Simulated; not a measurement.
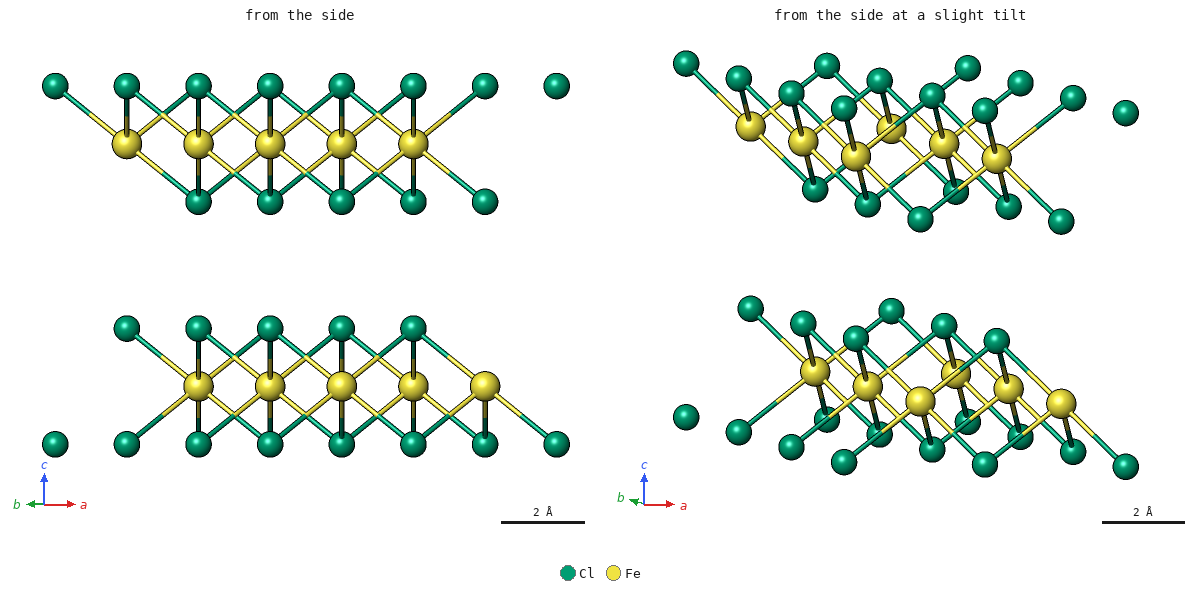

A ball-and-stick picture of a periodic slab, seen from the side and from the side at a slight tilt. The surface normal points up in side views; the vacuum is left out. 2×3 cells are drawn in the plane, with atoms at the edges repeated.

The cell holds 2 Fe, 4 Cl. The slab was cut from bulk FeCl2 (R-3m).

Q: What do the upper and lower surfaces expose?

A: The top face ends in Cl, the bottom face in Cl. The two faces are alike.

Q: How far does the slab extend along the normal?

A: About 9 Å from the lowest to the highest atom.

Q: What is the stacking of atomic planes, top to bottom?

A: Six planes: Cl / Fe / Cl / Cl / Fe / Cl.

Q: On which plane does the slab lie?

A: (0 0 1).

Electronic-structure method: unnamed code, DFT PBE+D3(BJ), scalar-relativistic, plane waves, PAW. Parameters: plane-wave cutoff 420 eV, k-points on a 12×12×1 grid, Gaussian smearing of 0.1 eV, collinear spins.

Q: How far does the vacuum level lie above the Fermi level on each side?

A: 5.43 eV on both faces.

The cell started as a structure based on an entry of the Crystallography Open Database, from which, or from its relaxed cell, a slab was cut. The atoms were relaxed in a fixed cell with DFT PBE+D3(BJ), scalar-relativistic, plane waves, PAW.

Run time: the PBE+D3(BJ) relaxation behind this (6 atoms in its input) took 87 s on one thread (processor not recorded). The command was `dft run input.yaml --threads 1 --pin off --max-ram 3072MiB --backend cpu --events-out ev --progress --plain --runs-dir out`. The program was a development build.
